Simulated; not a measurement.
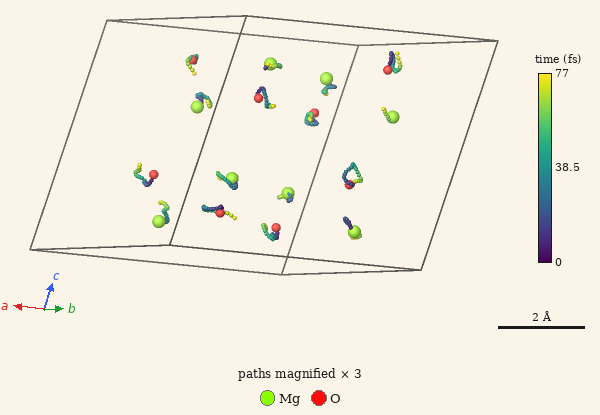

First-principles dynamics of a 16-atom cell of MgO (set up in P6_3mc), 77 fs long. Dots mark each atom's position at evenly spaced times, coloured by time; spheres stand at the starting positions. The excursions are magnified 3 times. Seen from a free direction in the simulation cell.

Computed with DFT PBEsol, scalar-relativistic, plane waves, PAW. Set-up: plane-wave cutoff 420 eV; k-point mesh 2 × 2 × 2; Fermi-Dirac smearing 0.0388 eV; volume 1.01 times that of the reference cell; Langevin thermostat (NVT); set temperature 450 K; time step 1 fs; friction 0.05 per fs.

Input file:
```yaml
crystal:
  lattice:
    - [-1.6593881964, 2.8741446656, 4.9994362158]
    - [-1.6593881964, 2.8741446656, -4.9994362158]
    - [-3.3187763927, -5.7482893312, 0.0]
  atoms:
    - { symbol: Mg, position: [0.1677465367, 0.1655867967, 0.3333333333] }
    - { symbol: Mg, position: [0.6677465367, 0.6655867967, 0.3333333333] }
    - { symbol: Mg, position: [0.1677465367, 0.1655867967, 0.8333333333] }
    - { symbol: Mg, position: [0.6677465367, 0.6655867967, 0.8333333333] }
    - { symbol: Mg, position: [0.0844132033, 0.5822534633, 0.1666666667] }
    - { symbol: Mg, position: [0.5844132033, 0.0822534633, 0.1666666667] }
    - { symbol: Mg, position: [0.0844132033, 0.5822534633, 0.6666666667] }
    - { symbol: Mg, position: [0.5844132033, 0.0822534633, 0.6666666667] }
    - { symbol: O, position: [0.3678867967, 0.9654465367, 0.3333333333] }
    - { symbol: O, position: [0.8678867967, 0.4654465367, 0.3333333333] }
    - { symbol: O, position: [0.3678867967, 0.9654465367, 0.8333333333] }
    - { symbol: O, position: [0.8678867967, 0.4654465367, 0.8333333333] }
    - { symbol: O, position: [0.2845534633, 0.3821132033, 0.1666666667] }
    - { symbol: O, position: [0.7845534633, 0.8821132033, 0.1666666667] }
    - { symbol: O, position: [0.2845534633, 0.3821132033, 0.6666666667] }
    - { symbol: O, position: [0.7845534633, 0.8821132033, 0.6666666667] }
basis:
  ecutwfc: 420
kpoints:
  mp_grid: { grid: [2, 2, 2], shift: [0.5, 0.5, 0.5] }
hamiltonian:
  xc: pbesol
scf:
  occupations: { method: fermi_dirac, width: 0.0388 }
  lower_state_search: "off"
  convergence: { dr2_threshold: 1.0e-07 }
output:
  forces: true
  stress: true
md:
  timestep: 1.0
  n_steps: 77
  ensemble: nvt_langevin
  temperature: 450.0
  initial_velocities: maxwell_boltzmann
  seed: 3975
  friction: 0.05
```

Command:
```bash
dft run input.yaml --threads 4 --pin off --max-ram 5120MiB --backend cpu --events-out ev --progress --plain --runs-dir out
```

> What do the traces tell about the motion?

Root-mean-square distances from the starting positions over the second half, with the common drift of all atoms taken out: O 0.11 Å, Mg 0.10 Å. The run lasts only 77 fs, too short to tell vibration from diffusion.

Time and hardware: the PBEsol dynamics run behind this (16 atoms in its input) took 2.9 min of wall time on 4 threads of Arm Neoverse N1. The host was shared, and the program was a development build.
